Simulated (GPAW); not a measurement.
# CoSi (P2_13) in GPAW: equation of state with PBEsol

Aim: the equation of state of CoSi with PBEsol.

Everything below comes from runs of GPAW 26.7.0. Logs are shortened: lines on timing, memory, paths and dates and some standing lists are left out, and cuts for length are marked. The log counts tension as positive stress, the text compression.

**1. The structure**

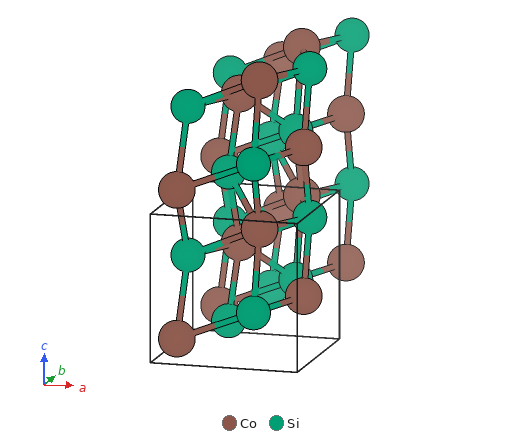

The structure, seen slightly off an axis (cobalt brown, silicon teal).

**2. Equation of state, PBEsol, collinear spin, ferromagnetic start**

Input file run.py:

```python
from ase.eos import EquationOfState
from ase.io import Trajectory, read
from ase.units import GPa
from gpaw import GPAW, PW, setup_paths

setup_paths.insert(0, '.')

atoms = read('CoSi.cif')
atoms.set_initial_magnetic_moments([2.0, 2.0, 2.0, 2.0, 0.0, 0.0, 0.0, 0.0])

traj = Trajectory('eos.traj', 'w')
volumes, energies = [], []
for x in [0.94, 0.96, 0.98, 1.0, 1.02, 1.04, 1.06]:
    a = atoms.copy()
    a.set_cell(atoms.cell * x**(1 / 3), scale_atoms=True)
    calc = GPAW(mode=PW(600),
                xc='PBEsol',
                kpts={'size': (4, 4, 4), 'gamma': True},
                occupations={'name': 'fermi-dirac', 'width': 0.05},
                nbands=51,
                convergence={'density': 1e-05, 'energy': 1e-05},
                maxiter=150,
                txt=f'eos-{x:.2f}.txt')
    a.calc = calc
    energies.append(a.get_potential_energy(force_consistent=True))
    volumes.append(a.get_volume())
    p = -a.get_stress()[:3].mean() / GPa
    calc.write(f'eos-{x:.2f}.gpw')
    traj.write(a)
    print(f'{x:.2f} {volumes[-1]:10.4f} A^3 {energies[-1]:14.6f} eV {p:9.3f} GPa', flush=True)

v0, e0, B = EquationOfState(volumes, energies, eos='birchmurnaghan').fit()
print(f'V0 = {v0:.4f} A^3, E0 = {e0:.6f} eV, B0 = {B / GPa:.2f} GPa')
```

Input file CoSi.cif:

```cif
data_CoSi
_cell_length_a 4.43800000
_cell_length_b 4.43800000
_cell_length_c 4.43800000
_cell_angle_alpha 90.00000000
_cell_angle_beta 90.00000000
_cell_angle_gamma 90.00000000
_space_group_name_H-M_alt 'P1'
_space_group_name_Hall 'P 1'
_space_group_IT_number 1
loop_
_space_group_symop_operation_xyz
'x,y,z'
loop_
_atom_site_label
_atom_site_type_symbol
_atom_site_symmetry_multiplicity
_atom_site_Wyckoff_symbol
_atom_site_fract_x
_atom_site_fract_y
_atom_site_fract_z
_atom_site_occupancy
Co1 Co 1 a 0.8600000000 0.6400000000 0.3600000000 1
Co2 Co 1 a 0.6400000000 0.3600000000 0.8600000000 1
Co3 Co 1 a 0.3600000000 0.8600000000 0.6400000000 1
Co4 Co 1 a 0.1400000000 0.1400000000 0.1400000000 1
Si1 Si 1 a 0.1570000000 0.3430000000 0.6570000000 1
Si2 Si 1 a 0.3430000000 0.6570000000 0.1570000000 1
Si3 Si 1 a 0.6570000000 0.1570000000 0.3430000000 1
Si4 Si 1 a 0.8430000000 0.8430000000 0.8430000000 1
```

Potentials or basis: PAW data sets generated in the run's folder for this functional, pw.

Launch:

```console
$ gpaw-setup -f PBEsol Co Si
$ OMP_NUM_THREADS=1 python run.py
```

Log:

```text
__  _  _
 | _ |_)|_||  |
 |__||  | ||/\| - 26.7.0

Input parameters:
  mode=PW(ecut=600.0),
  convergence={'density': 1e-05, 'energy': 1e-05},
  kpts=MonkhorstPack(size=(4, 4, 4), gamma=True),
  maxiter=150,
  nbands=51,
  occupations=Occupations(name='fermi-dirac', width=0.05),
  xc=XC(name='PBEsol')

Diagonalizing LCAO Hamiltonian
Converting LCAO to pw mode
    .----------.
   /|        Si|
  / |   Co     |
 *  |    Co    |
 |  Si      Co |
 |  .--Si------.
 | /     Si   /
 |/Co        /
 *----------*

Atoms  # Å, Bohr magnetons
|   | symbol |        x |        y |        z |    initial magnetic moments |
|---|--------|----------|----------|----------|-----------------------------|
| 0 |     Co | 3.765097 | 2.801933 | 1.576087 | ( 0.0000,  0.0000,  2.0000) |
| 1 |     Co | 2.801933 | 1.576087 | 3.765097 | ( 0.0000,  0.0000,  2.0000) |
| 2 |     Co | 1.576087 | 3.765097 | 2.801933 | ( 0.0000,  0.0000,  2.0000) |
| 3 |     Co | 0.612923 | 0.612923 | 0.612923 | ( 0.0000,  0.0000,  2.0000) |
| 4 |     Si | 0.687349 | 1.501661 | 2.876359 | ( 0.0000,  0.0000,  0.0000) |
| 5 |     Si | 1.501661 | 2.876359 | 0.687349 | ( 0.0000,  0.0000,  0.0000) |
| 6 |     Si | 2.876359 | 0.687349 | 1.501661 | ( 0.0000,  0.0000,  0.0000) |
| 7 |     Si | 3.690671 | 3.690671 | 3.690671 | ( 0.0000,  0.0000,  0.0000) |

Unit cell  # Å
| periodic |        x |        y |        z |  lengths |    angles |
|----------|----------|----------|----------|----------|-----------|
|      yes | 4.378020 | 0.000000 | 0.000000 | 4.378020 | 90.000000 |
|      yes | 0.000000 | 4.378020 | 0.000000 | 4.378020 | 90.000000 |
|      yes | 0.000000 | 0.000000 | 4.378020 | 4.378020 | 90.000000 |

Number of symmetries: 3
Symmetry operations  # r_c * U_cc + t_c -> r_c
|   | kind |            matrix            |
|---|------|------------------------------|
| 0 |  E   |  1, 0, 0,  0, 1, 0,  0, 0, 1 |
| 1 |  C3  |  0, 1, 0,  0, 0, 1,  1, 0, 0 |
| 2 |  C3  |  0, 0, 1,  1, 0, 0,  0, 1, 0 |

BZ-sampling:
  Number of BZ points: 64
  Number of IBZ points: 14

  Monkhorst-Pack size: [4, 4, 4]
  Monkhorst-Pack shift: [0.125, 0.125, 0.125]

K-points  # in reciprocal-cell coordinates
|     |                                coordinates |     weight |
|-----|--------------------------------------------|------------|
|   0 | (  0.00000000,   0.00000000,   0.00000000) | 0.01562500 |
|   1 | (  0.25000000,   0.00000000,  -0.25000000) | 0.09375000 |
|   2 | (  0.25000000,   0.00000000,   0.00000000) | 0.09375000 |
|   3 | (  0.25000000,   0.25000000,  -0.25000000) | 0.09375000 |
|   4 | (  0.25000000,   0.25000000,   0.00000000) | 0.09375000 |
|   5 | (  0.25000000,   0.25000000,   0.25000000) | 0.03125000 |
|   6 | (  0.50000000,   0.00000000,   0.00000000) | 0.04687500 |
|   7 | (  0.50000000,   0.00000000,   0.25000000) | 0.09375000 |
|   8 | (  0.50000000,   0.25000000,  -0.25000000) | 0.09375000 |
|   9 | (  0.50000000,   0.25000000,   0.00000000) | 0.09375000 |
| ... |                                            |            |
|  13 | (  0.50000000,   0.50000000,   0.50000000) | 0.01562500 |

Plane wave coefficients: 2826
Cutoff: 600.0 eV

Spin-components: 2 (collinear spins)
Bands:           51
Projectors:      44
Spin-degeneracy: 1
Datatype:        complex128

Parallelization:
  kpt:    1
  domain: 1
  band:   1

Density:
  Valence electrons: 52.0
  Components: 2
  Grid points: [25 25 25]
  Charge: 0.0  # |e|

Potential:
  Grid points: [25 25 25]

species:
  Co:
    name:    Cobalt
    Z:       27.0
    valence: 9
    core:    18
    charge:  0.0  # [|e|]
    compensation charges:
      type: gauss
      rc: 0.32  # [Å]
      lmax: 2
    cutoffs:
      filter: 1.87  # [Å]
      core: 2.55  # [Å]
    projectors
    | kind |    occ | energy [eV] | rcut [Å] |
    |------|--------|-------------|----------|
    |   4s |  2.000 |      -5.488 |    1.005 |
    |   4p |  0.000 |      -1.248 |    1.058 |
    |   3d |  7.000 |      -8.230 |    1.005 |
    |    s |        |      21.723 |    1.005 |
    |    p |        |      25.963 |    1.058 |
    |    d |        |      18.981 |    1.005 |

    Using partial waves for Co as LCAO basis

  Si:
    name:    Silicon
    Z:       14.0
    valence: 4
    core:    10
    charge:  0.0  # [|e|]
    compensation charges:
      type: gauss
      rc: 0.33  # [Å]
      lmax: 2
    cutoffs:
      filter: 1.86  # [Å]
      core: 2.06  # [Å]
    projectors
    | kind |    occ | energy [eV] | rcut [Å] |
    |------|--------|-------------|----------|
    |   3s |  2.000 |     -10.768 |    1.058 |
    |   3p |  2.000 |      -4.057 |    1.058 |
    |    s |        |      16.444 |    1.058 |
    |    p |        |      23.155 |    1.058 |
    |    d |        |       0.000 |    1.058 |

    Using partial waves for Si as LCAO basis

Reference energy: -182962.228808  # eV

eigensolver:
  PPCG
  Converge bands: occupied
  niter=2

density mixing:
  MSR1-Mixer
  Pratt-step length: 0.05
  Maximum mixing coefficient: 0.75
  Old densities: 10
  SVD Regularization: 0.005
  Good broyden scale: 1.0
  Trust region scale: 1.0
  Backstep threshold: 4.0
  History deletion threshold: 6.0
  Fourier metric: weight=20.0, sigma=0.015

occupation numbers:
  Fermi-Dirac:
    width: 0.0500  # eV

poisson solver:
  ecut: 4800.0  # eV

xc functional:
  name: PBEsol with 2 nearest neighbor stencil

convergence criteria:
- Maximum integral of absolute [dens]ity change: 1e-05 electrons / valence electron
- Maximum [total energy] change in last 3 cyles: 1e-05 eV / valence electron
- Maximum integral of absolute [eigenst]ate change: 4e-08 eV^2 / valence electron
maximum number of iterations: 150

SCF iterations
|iter     | |      energy | eigst |  dens |  magmom |
|---------|-|-------------|-------|-------|---------|
|iter:   1| |  -62.174049 | +0.73 |       |  +8.0154|
|iter:   2| |  -62.782811 | -1.17 | -0.72 |  +7.7271|
|iter:   3| |  -63.276244 | -2.14 | -0.80 |  +6.2869|
|iter:   4| |  -63.852287 | -1.72 | -0.88 |  +3.4657|
|iter:   5| |  -64.380646 | -2.28 | -1.20 |  +1.0100|
|iter:   6| |  -65.641708 | -1.82 | -1.39 |  +0.6019|
|iter:   7| |  -64.448363 | -1.80 | -1.08 |  -0.1724|
|iter:   8| |  -64.463275 | -3.22 | -1.74 |  -0.2229|
|iter:   9| |  -64.470124 | -3.85 | -2.09 |  -0.0402|
|iter:  10| |  -64.470013 | -4.77 | -2.61 |  -0.0290|
|iter:  11| |  -64.469926c| -5.39 | -2.91 |  -0.0132|
|iter:  12| |  -64.469920c| -6.12 | -3.32 |  +0.0007|
|iter:  13| |  -64.469919c| -7.29 | -4.22 |  -0.0005|
|iter:  14| |  -64.469920c| -7.59c| -4.54 |  -0.0002|
|iter:  15| |  -64.469920c| -8.08c| -5.00c|  +0.0001|

Converged in 15 steps
Energy contributions relative to reference atoms: (reference = -182962.228808)

Energy contributions:
  Kinetic:          81.725180
  Coulomb:         -59.778121
  Zero:             -0.252728
  External:          0.000000
  Xc:              -86.157139
  Entropy:          -0.014223
  Spinorbit:         0.000000
  ----------------------------
  Free energy:     -64.477031
  Extrapolated:    -64.469920

dipole moment: (-0.000013, -0.000013, -0.000013)  # |e|*Ang

Total magnetic moment: (0.000000, 0.000000, 0.000055)

Local magnetic moments
|        x |        y |         z |
|----------|----------|-----------|
| 0.000000 | 0.000000 |  0.000041 |  # Co   0
| 0.000000 | 0.000000 |  0.000041 |  # Co   1
| 0.000000 | 0.000000 |  0.000041 |  # Co   2
| 0.000000 | 0.000000 | -0.000167 |  # Co   3
| 0.000000 | 0.000000 |  0.000009 |  # Si   4
| 0.000000 | 0.000000 |  0.000009 |  # Si   5
| 0.000000 | 0.000000 |  0.000009 |  # Si   6
| 0.000000 | 0.000000 |  0.000005 |  # Si   7

Fermi level: 12.324
Eigenvalues  # (at kpt = [0.000, 0.000, 0.000])
| band index |      eig [eV] | occ [0-1] |      eig [eV] | occ [0-1] |
|------------|---------------|-----------|---------------|-----------|
|          0 |        -1.768 |     1.000 |        -1.768 |     1.000 |
|        ... |               |           |               |           |
|         19 |        11.336 |     1.000 |        11.336 |     1.000 |
|         20 |        11.336 |     1.000 |        11.336 |     1.000 |
|         21 |        11.336 |     1.000 |        11.336 |     1.000 |
|         22 |        11.484 |     1.000 |        11.484 |     1.000 |
|         23 |        11.484 |     1.000 |        11.484 |     1.000 |
|         24 |        12.296 |     0.638 |        12.296 |     0.638 |
[... 8 lines left out ...]
|         33 |        15.989 |     0.000 |        15.989 |     0.000 |
|         34 |        15.989 |     0.000 |        15.989 |     0.000 |
|        ... |               |           |               |           |
|         50 |        29.796 |     0.000 |        29.796 |     0.000 |

No gap
No difference between direct/indirect transitions

Stress tensor  # eV/Ang^3
|         x |         y |         z |
|-----------|-----------|-----------|
| -0.024693 |  0.000000 |  0.000000 |
|  0.000000 | -0.024693 |  0.000000 |
|  0.000000 |  0.000000 | -0.024693 |

# Writing to eos-0.96.gpw (mode='')
```

Wall time 19 min (1 thread of Arm Neoverse V1, shared host); peak memory 0.55 GiB.

Results:

```yaml
Equilibrium_volume: 10.69 Å³/atom
Bulk_modulus_at_fixed_shape_and_positions: 244 GPa
Pressure_derivative_of_the_bulk_modulus: 4.4
```

Energy against volume, from the lowest point:
```tsv
volume (Å³/atom)	energy (meV/atom)
10.271	13.27
10.489	2.91
10.708	0.00
10.926	3.81
11.145	13.78
11.363	29.02
11.582	49.14
```

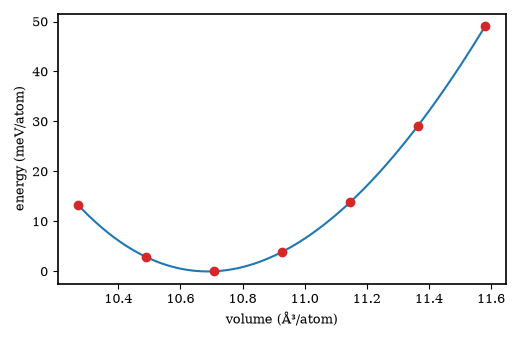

Energy against volume with the fitted curve.

Caveat: the cell was scaled at fixed shape and fractional positions, which overstates the stiffness of a crystal with free parameters, most of all of layers and chains.
